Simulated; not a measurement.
# Calculations on TiSeS

### Relaxation

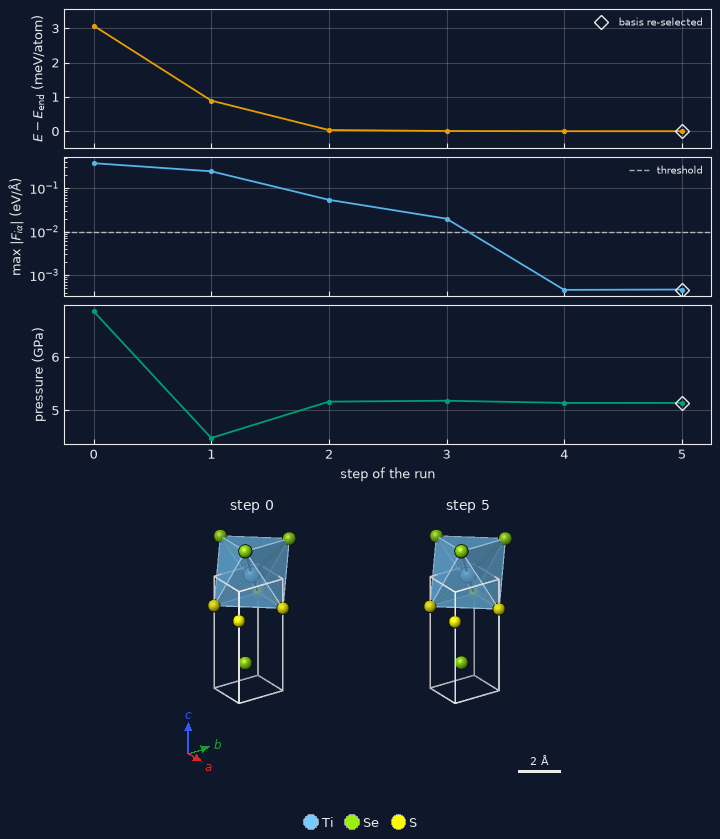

First and last geometry of a relaxation of crystalline TiSeS (set up in P3m1), with the history of the run. A polyhedral model of the cell of the calculation, seen slightly off an axis.

Case: volume × 0.91, shape and atoms relaxed.

Method: DFT PBE+D3(BJ), scalar-relativistic, plane waves, PAW.

Input
```yaml
crystal:
  lattice:
    - [3.3332491044, 0.0, 0.0]
    - [-1.6666245522, 2.8866784016, 0.0]
    - [0.0, 0.0, 5.496131484]
  atoms:
    - { symbol: Ti, position: [0.3333333333, 0.6666666667, 0.9855115668] }
    - { symbol: Se, position: [0.6666666667, 0.3333333333, 0.2770462154] }
    - { symbol: S, position: [0.0, 0.0, 0.7374432078] }
basis:
  ecutwfc: 420
kpoints:
  mp_grid: { grid: [12, 12, 8] }
hamiltonian:
  xc: pbe
  dispersion: d3bj
scf:
  occupations: { method: gaussian, width: 0.1 }
output:
  forces: true
  stress: true
  eigenvalues: true
  write_density: true
  write_potential: true
  elf: true
  volumetric_format: npy
relax:
  adjacent_minimum: "off"
  f_tol: 0.01
  max_steps: 30
  cell: { stress_tol: 0.1, fix: [volume] }
```

Run as
```bash
dft run input.yaml --threads 1 --pin off --max-ram 2560MiB --backend cpu --events-out ev --progress --plain --runs-dir out
```

> Did the run converge, and what did it change?

It converged. The atom that moves furthest relative to the cell is S3 (0.027 Å along −c). Largest moves by element: S 0.027 Å, Se 0.025 Å, Ti 0.002 Å. The drawn cell changes at constant volume: a = b 3.333 → 3.339 Å (+0.2 %), c 5.496 → 5.477 Å (−0.3 %). Among the contacts that change: Ti1–S3 2.358 → 2.375 Å, Ti1–Se2 2.504 → 2.518 Å. The space group stays P3m1 (No. 156). Over 4 accepted moves (5 points after the start) the energy falls by 3.1 meV per atom. Largest force component: 0.38 eV/Å at the start, 0.00047 eV/Å at the end. The pressure goes from 6.86 to 5.14 GPa. The SCF was repeated once at an unchanged geometry on a basis and grid sized afresh for the cell, which shifted the energy by less than 0.05 meV per atom at most. The run took 100 s on 1 thread of Arm Neoverse V1, with other jobs on the host, peak memory 0.47 GiB.

```tsv
step	E − E(0), meV/atom	largest force component, eV/Å	pressure, GPa	note
0	0.00	0.3751	6.86	
1	-2.19	0.2443	4.48	
2	-3.04	0.0541	5.16	
3	-3.07	0.0199	5.18	
4	-3.08	0.0005	5.14	
5	-3.08	0.0005	5.14	same geometry, new basis
```

### Relaxation

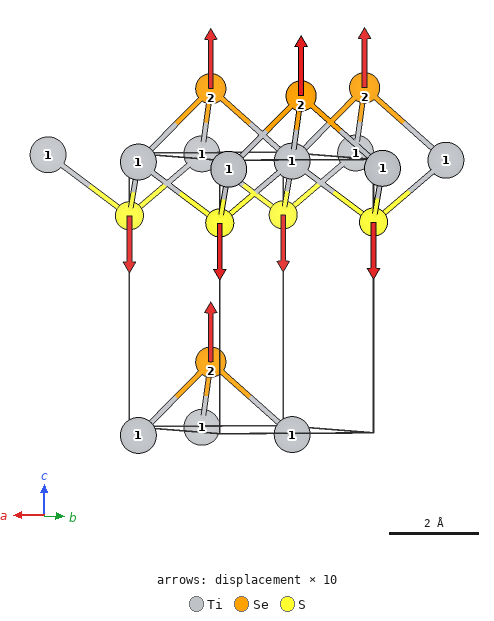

A relaxation of solid TiSeS (set up in P3m1). The starting structure is drawn; red arrows show the displacements (the part carried along by the change of the cell is left out), magnified 10 times.

The picture is a ball-and-stick view of the cell of the calculation, seen from a free direction.

All numbers below come from DFT PBE+D3(BJ), scalar-relativistic, plane waves, PAW. Settings: plane-wave cutoff 420 eV; k-point mesh 12 × 12 × 8; occupations gaussian; smearing width 0.1 eV; no spin polarisation; cell and atoms relaxed; force threshold 0.005 eV/Å; at most 80 steps.

### Describe the change and its energy.

After 4 accepted moves (5 points after the start) the energy has fallen by 23.7 meV per atom. The largest force component goes from 0.24 to 0.0019 eV/Å. The pressure goes from −2.10 to 0.01 GPa. The SCF was repeated once at an unchanged geometry on a basis and grid sized afresh for the cell, which shifted the energy by 0.2 meV per atom at most. The largest move relative to the cell is that of the Se atom, 0.14 Å along +c. Largest moves by element: Se 0.14 Å, S 0.13 Å, Ti 0.01 Å. The volume changes by −10.8 %, with a = b 3.488 → 3.417 Å (−2.0 %), c 6.182 → 5.746 Å (−7.0 %). Some distances before and after: S–Ti 2.414 → 2.397 Å, Se–Ti 2.566 → 2.555 Å. The space group stays P3m1 (No. 156).

### A change

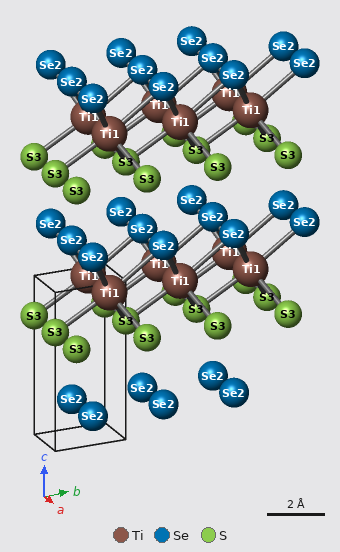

Reference structure: a crystal of TiSeS (set up in P3m1). Style: ball-and-stick. Shown: the cell of the calculation, repeated 2 × 3 × 2 with one cell outlined, slightly off an axis.

The calculation used DFT PBE+D3(BJ), scalar-relativistic, plane waves, PAW. Set-up: plane-wave cutoff 420 eV; k-point mesh 12 × 12 × 8; occupations gaussian; smearing width 0.1 eV; no spin polarisation.

The variant: The volume is changed by −9.0 %. The cell's shape and the atoms are relaxed at that volume.

Input

The input is the one shown above.

**What does the calculation give for the changed structure?**

It costs 24.5 meV per atom. The pressure goes from 0.0 to 5.1 GPa. The drawn cell changes as follows: a = b 3.417 → 3.339 Å (−2.3 %), c 5.746 → 5.477 Å (−4.7 %); the volume changes by −9.0 %. The largest move relative to the cell is that of S3, 0.085 Å along −c. Largest moves by element: S 0.085 Å, Se 0.079 Å, Ti 0.006 Å. Some distances before and after: Se–Ti 2.555 → 2.518 Å, S–Ti 2.397 → 2.375 Å. The space group stays P3m1 (No. 156).

The changed structure in the same view:

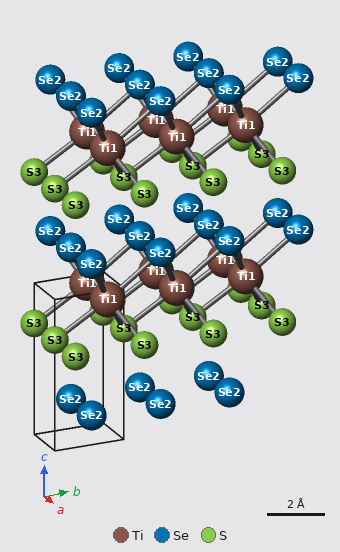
